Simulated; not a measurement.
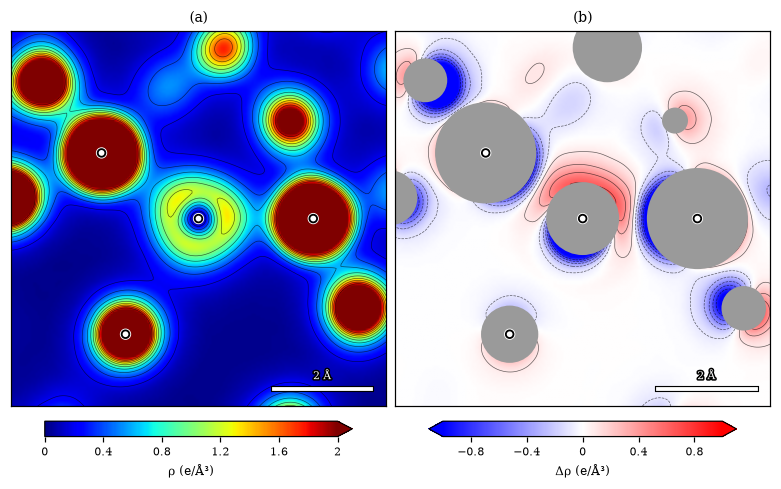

A point defect in ZrO2, in a 48-site supercell (relaxed): (a) valence pseudo-density and (b) its difference from the perfect crystal, on a plane through the defect site (centre) and two of its neighbours; periodic copies of the defect may show near the edges. Circles mark nuclei; grey discs cover the cores in (b).

Host space group P2_1/c; k mesh 2×2×2, Gaussian smearing of 0.05 eV; spin-polarised. Periodic copies of the defect are only 8.6 Å apart, so its states may overlap. The defect started at one place with small seeded moments; other sites and spin states weren't tried.

All numbers below come from an electronic-structure code, DFT PBE, scalar-relativistic, plane waves, PAW.

Question: Which defect is it: interstitial Li, interstitial H or S on an oxygen site?

Answer: S on an oxygen site: the site holds an atom whose density differs from that of its host twins. Counted by group, the number of valence electrons is unchanged (the map also holds any semicore shells that the PAW files keep).

Cost: 3 timed runs behind this (inputs of 48 atoms) took 5.6 to 99 s of wall time each, on 4 threads of AMD EPYC 9R45 (Zen 5). Launch command: `dft run input.yaml --threads 4 --pin off --max-ram 10240MiB --backend cpu --events-out ev --progress --plain --runs-dir out`. The machines were shared, and the program was a development build.
